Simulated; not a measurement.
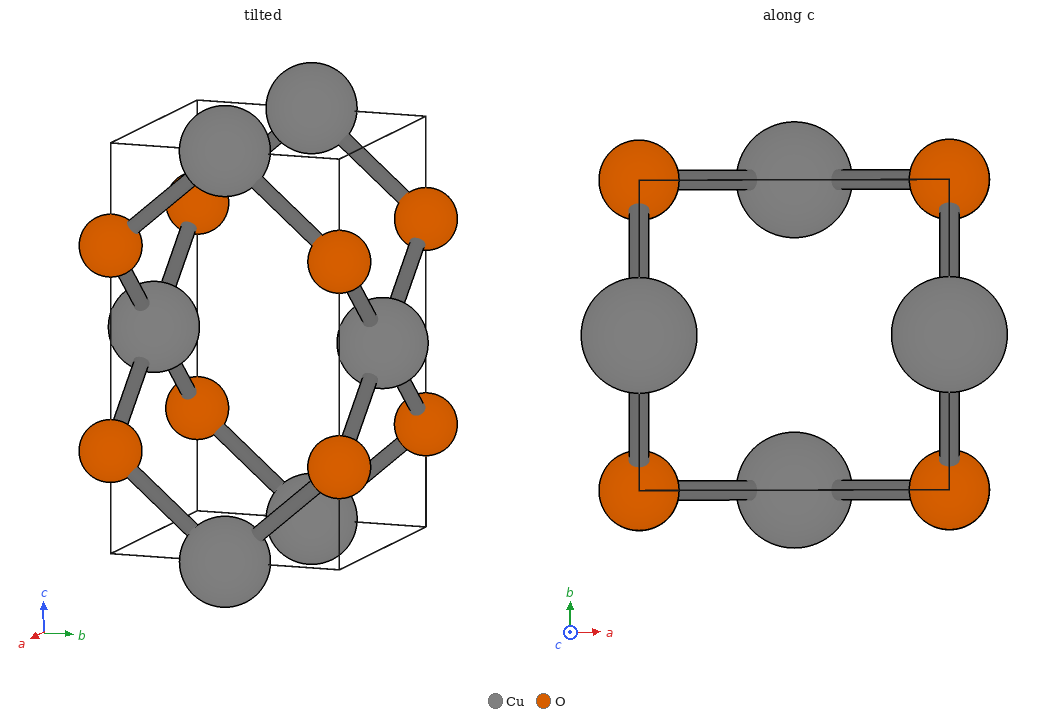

View slightly off an axis and along the c axis, drawn as a ball-and-stick model. The lines enclose the unit cell; boundary atoms appear with their images.

CuO, a = 2.98 Å, b = 2.98 Å, c = 5.09 Å, α = 89.96°, β = 89.96°, γ = 89.83°.

Level of theory: DFT PBEsol, scalar-relativistic, plane waves, PAW. Settings were a kinetic-energy cutoff of 420 eV, a 16×16×10 mesh of k-points, Gaussian smearing of 0.15 eV, no spin polarisation.

Predict the gap.

Answer. No gap: in this calculation bands cross the Fermi level.

What is the pressure at this volume?

Answer. The computed pressure is -7.9 GPa (stretched: it would shrink).

Starting structure: a structure listed in the Materials Project. The cell was then strained or its atoms displaced on purpose. An electronic-structure calculation with the program was run on it.

At this level of theory the run's own cell isn't at rest (stretched, at -8 GPa), so its distances can differ from those at equilibrium, the more so the softer the solid.

Run time: the PBEsol single point behind this (4 atoms in its input) took 78 s (wall time) on 2 threads of Intel Xeon at 2.5 GHz (Skylake/Cascade Lake), with a peak memory of 1.4 GiB. The host was shared with other jobs. The program was a development build.
